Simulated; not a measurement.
System: a slab cut from ZrSi₂ (slab content Zr₈Si₁₆), space group Cmcm (No. 63).

The given structure:
```
CELL_PARAMETERS angstrom
1.83710 -7.28290 0.00000
1.83710 7.28290 0.00000
0.00000 0.00000 3.65680
ATOMIC_POSITIONS crystal
Zr 0.89528 0.10472 0.75000
Zr 0.10472 0.89528 0.25000
Si 0.55396 0.44604 0.75000
Si 0.44604 0.55396 0.25000
Si 0.25023 0.74977 0.75000
Si 0.74977 0.25023 0.25000
```

Input of one of the runs behind the figure:
```
crystal:
  lattice:
    - [3.6567655739, 0.0, 0.0]
    - [0.0, 7.51108063, 0.0]
    - [0.0, 0.0, 28.5044932788]
  atoms:
    - { symbol: Zr, position: [0.25, 0.0772578309, 0.2631164121] }
    - { symbol: Si, position: [0.75, 0.3508761427, 0.2813036582] }
    - { symbol: Si, position: [0.25, 0.7190673628, 0.3057771092] }
    - { symbol: Si, position: [0.75, 0.9219893478, 0.3192652127] }
    - { symbol: Si, position: [0.25, 0.2901805679, 0.3437386637] }
    - { symbol: Zr, position: [0.75, 0.5637988796, 0.3619259098] }
    - { symbol: Zr, position: [0.25, 0.9576100678, 0.3881023048] }
    - { symbol: Si, position: [0.75, 0.2312283795, 0.4062895509] }
    - { symbol: Si, position: [0.25, 0.5994195996, 0.4307630019] }
    - { symbol: Si, position: [0.75, 0.8023415846, 0.4442511054] }
    - { symbol: Si, position: [0.25, 0.1705328047, 0.4687245564] }
    - { symbol: Zr, position: [0.75, 0.4441511164, 0.4869118025] }
    - { symbol: Zr, position: [0.25, 0.8379623046, 0.5130881975] }
    - { symbol: Si, position: [0.75, 0.1115806164, 0.5312754436] }
    - { symbol: Si, position: [0.25, 0.4797718365, 0.5557488946] }
    - { symbol: Si, position: [0.75, 0.6826938215, 0.5692369981] }
    - { symbol: Si, position: [0.25, 0.0508850416, 0.5937104491] }
    - { symbol: Zr, position: [0.75, 0.3245033533, 0.6118976952] }
    - { symbol: Zr, position: [0.25, 0.7183145415, 0.6380740902] }
    - { symbol: Si, position: [0.75, 0.9919328532, 0.6562613363] }
    - { symbol: Si, position: [0.25, 0.3601240733, 0.6807347873] }
    - { symbol: Si, position: [0.75, 0.5630460583, 0.6942228908] }
    - { symbol: Si, position: [0.25, 0.9312372784, 0.7186963418] }
    - { symbol: Zr, position: [0.75, 0.2048555901, 0.7368835879] }
basis:
  ecutwfc: 420
kpoints:
  mp_grid: { grid: [10, 5, 1] }
hamiltonian:
  xc: pbesol
scf:
  occupations: { method: gaussian, width: 0.1 }
output:
  forces: true
  eigenvalues: true
  write_density: true
  write_potential: true
  elf: true
  volumetric_format: npy
relax:
  adjacent_minimum: "off"
  f_tol: 0.02
  max_steps: 60
efield:
  axis: 3
  dipole_correction: true
  ramp_width: 0.04
```

Command:
```bash
dft run input.yaml --threads 2 --pin off --max-ram 5120MiB --backend cpu --events-out ev --progress --plain --runs-dir out
```

Method: spacing and rumpling of the atomic planes of a slab cut from the relaxed bulk cell along the Miller plane (conventional indices), bottom to top, after all atoms relax, plane waves with PAW datasets, Γ-centred k mesh. Level: PBEsol, no spin polarisation.

- space group in which the indices count: 63
- Miller index h: 1
- Miller index k: 1
- Miller index l: 0
- top plane: Zr
- bottom plane: Zr
- planes: 24
- surface cell: (1, 1)
- slab thickness as cut: 13.5 Å
- vacuum: 15 Å
- surface area: 27.47 Å²
- surface a: 3.657 Å
- surface b: 7.511 Å
- surface angle: 90 °
- slab atoms: 24
- wave cutoff: 420 eV
- k mesh: 10×5×1
- occupations: Gaussian
- smearing width: 0.1 eV
- boundary: dipole corrected

Predict the spacing change of each pair of planes. The cases: 1–2; 2–3; 3–4; 4–5; 5–6; 6–7; 7–8; 8–9; 9–10; 10–11; 11–12; 12–13; 13–14; 14–15; 15–16; 16–17; 17–18; 18–19; 19–20; 20–21; 21–22; 22–23; 23–24.

The least value, −0.355 Å, is that of 2–3 and 22–23, and the largest, 0.165 Å, that of 3–4 and 21–22.

```json
{"pair of planes": "1–2", "spacing change (Å)": "-0.063", "spacing to next (Å)": "0.455", "content of the two planes": "Zr and Si"}
{"pair of planes": "2–3", "spacing change (Å)": "-0.355", "spacing to next (Å)": "0.343", "content of the two planes": "Si and Si"}
{"pair of planes": "3–4", "spacing change (Å)": "0.165", "spacing to next (Å)": "0.549", "content of the two planes": "Si and Si"}
{"pair of planes": "4–5", "spacing change (Å)": "0.051", "spacing to next (Å)": "0.749", "content of the two planes": "Si and Si"}
{"pair of planes": "5–6", "spacing change (Å)": "0.006", "spacing to next (Å)": "0.524", "content of the two planes": "Si and Zr"}
{"pair of planes": "6–7", "spacing change (Å)": "-0.005", "spacing to next (Å)": "0.741", "content of the two planes": "Zr and Zr"}
{"pair of planes": "7–8", "spacing change (Å)": "0.038", "spacing to next (Å)": "0.556", "content of the two planes": "Zr and Si"}
{"pair of planes": "8–9", "spacing change (Å)": "-0.044", "spacing to next (Å)": "0.653", "content of the two planes": "Si and Si"}
{"pair of planes": "9–10", "spacing change (Å)": "0.004", "spacing to next (Å)": "0.389", "content of the two planes": "Si and Si"}
{"pair of planes": "10–11", "spacing change (Å)": "-0.016", "spacing to next (Å)": "0.682", "content of the two planes": "Si and Si"}
{"pair of planes": "11–12", "spacing change (Å)": "0.029", "spacing to next (Å)": "0.547", "content of the two planes": "Si and Zr"}
{"pair of planes": "12–13", "spacing change (Å)": "-0.008", "spacing to next (Å)": "0.738", "content of the two planes": "Zr and Zr"}
{"pair of planes": "13–14", "spacing change (Å)": "0.029", "spacing to next (Å)": "0.547", "content of the two planes": "Zr and Si"}
{"pair of planes": "14–15", "spacing change (Å)": "-0.016", "spacing to next (Å)": "0.682", "content of the two planes": "Si and Si"}
{"pair of planes": "15–16", "spacing change (Å)": "0.004", "spacing to next (Å)": "0.389", "content of the two planes": "Si and Si"}
{"pair of planes": "16–17", "spacing change (Å)": "-0.044", "spacing to next (Å)": "0.653", "content of the two planes": "Si and Si"}
{"pair of planes": "17–18", "spacing change (Å)": "0.038", "spacing to next (Å)": "0.556", "content of the two planes": "Si and Zr"}
{"pair of planes": "18–19", "spacing change (Å)": "-0.005", "spacing to next (Å)": "0.741", "content of the two planes": "Zr and Zr"}
{"pair of planes": "19–20", "spacing change (Å)": "0.006", "spacing to next (Å)": "0.524", "content of the two planes": "Zr and Si"}
{"pair of planes": "20–21", "spacing change (Å)": "0.051", "spacing to next (Å)": "0.749", "content of the two planes": "Si and Si"}
{"pair of planes": "21–22", "spacing change (Å)": "0.165", "spacing to next (Å)": "0.549", "content of the two planes": "Si and Si"}
{"pair of planes": "22–23", "spacing change (Å)": "-0.355", "spacing to next (Å)": "0.343", "content of the two planes": "Si and Si"}
{"pair of planes": "23–24", "spacing change (Å)": "-0.063", "spacing to next (Å)": "0.455", "content of the two planes": "Si and Zr"}
```

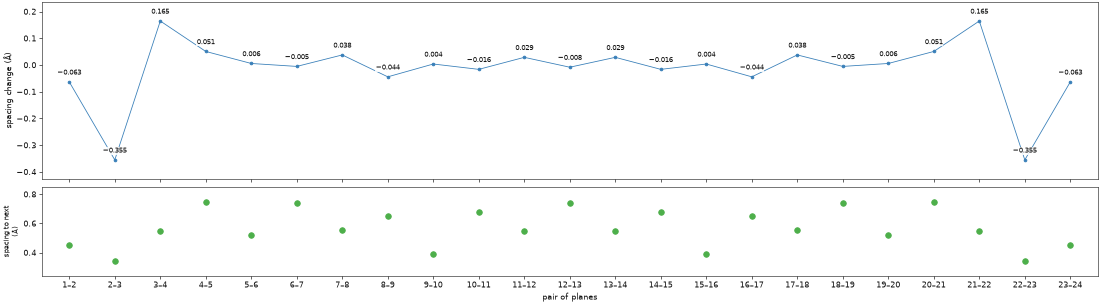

Note: k mesh lowers the symmetry; xc potential rough in thin density.

Wall times with 24 atoms in the input, where recorded: PBEsol single point, 55 s; PBEsol relaxation, 3.9 min. They ran on 2 threads of AMD EPYC 9R45 (Zen 5). Each time covers all that its run computed. The hosts were shared, so the times are rough. The program was a development build.
